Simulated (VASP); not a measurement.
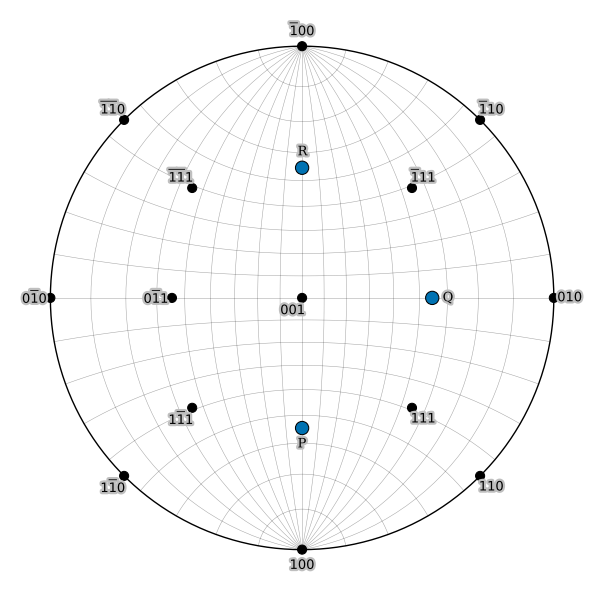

For InGaAs2, a cell listed in the Materials Project, as set up for an electronic-structure calculation: stereographic projection of plane normals (upper hemisphere) centred on (0 0 1). All values are computed from the atomic coordinates in the standard setting (tolerance 0.002 Å).

a = 4.225 Å, b = 4.225 Å, c = 5.962 Å, α = 90.00°, β = 90.00°, γ = 90.00°.

Question: Index the poles marked P, Q, R.

Answer: P is (1 0 1), 54.7° from the centre; Q is (0 1 1), 54.7° from the centre; R is (−1 0 1), 54.7° from the centre.

Question: What is the angle between the normals of (−1 −1 0) and (0 −1 1), and what are their d_hkl = 1/|g|?

Answer: 54.8°; d = 2.988 Å and 3.447 Å.

The PBE single point behind this (4 atoms in its input) took 31 s (wall time) on one MPI rank of Intel Xeon 6975P-C (Granite Rapids). Command: `mpirun -np 1 vasp_std > vasp.out`. The host was shared with other jobs.
